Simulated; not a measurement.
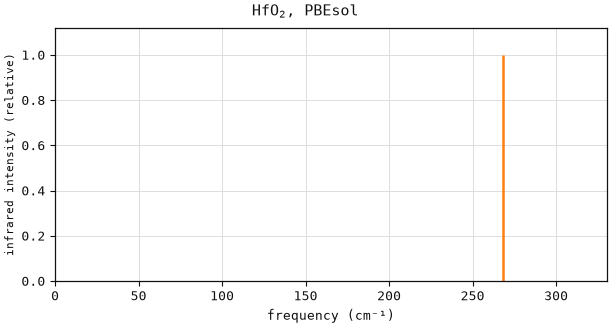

Plotted: infrared spectrum of the zone-centre phonons for HfO₂, space group Fm-3m (No. 225). The spectrum is scaled to its strongest line. These are zero-field (TO) frequencies; inactive modes don't show.

Structure:
```
Hf O
1.0
     0.00000    2.49529    2.49529
     2.49529    0.00000    2.49529
     2.49529    2.49529    0.00000
Hf O
1 2
Direct
  0.00000 0.00000 0.00000
  0.25000 0.25000 0.25000
  0.75000 0.75000 0.75000
```

Method: infrared-active and silent optical phonons at the zone centre of an insulator with atoms at rest in the given cell, intensity summed over the level, zero macroscopic field, imaginary frequencies are negative; PAW. Level: PBEsol, no spin polarisation.

wave cutoff 420 eV; k mesh 8×8×8; occupations fixed; pressure 9 GPa.

Q: Which are the strongest infrared lines?

A: The strongest infrared line is at 268.1 cm⁻¹, the only infrared-active level.

The computed values:

| frequency (cm⁻¹) | degeneracy | infrared ((D/Å)²/amu) |
| --- | --- | --- |
| 268.1 | 3 | 79.3 |
| 608.3 | 3 | 0 |

Run time: the PBEsol phonon run behind this took 35 s of wall time on one thread of Arm Neoverse V2, with a peak memory of 0.56 GiB. Launch command: `dft run input.yaml --threads 1 --pin off --max-ram 3072MiB --backend cpu --events-out ev --progress --plain --runs-dir out`. The host was shared, and the program was a development build.
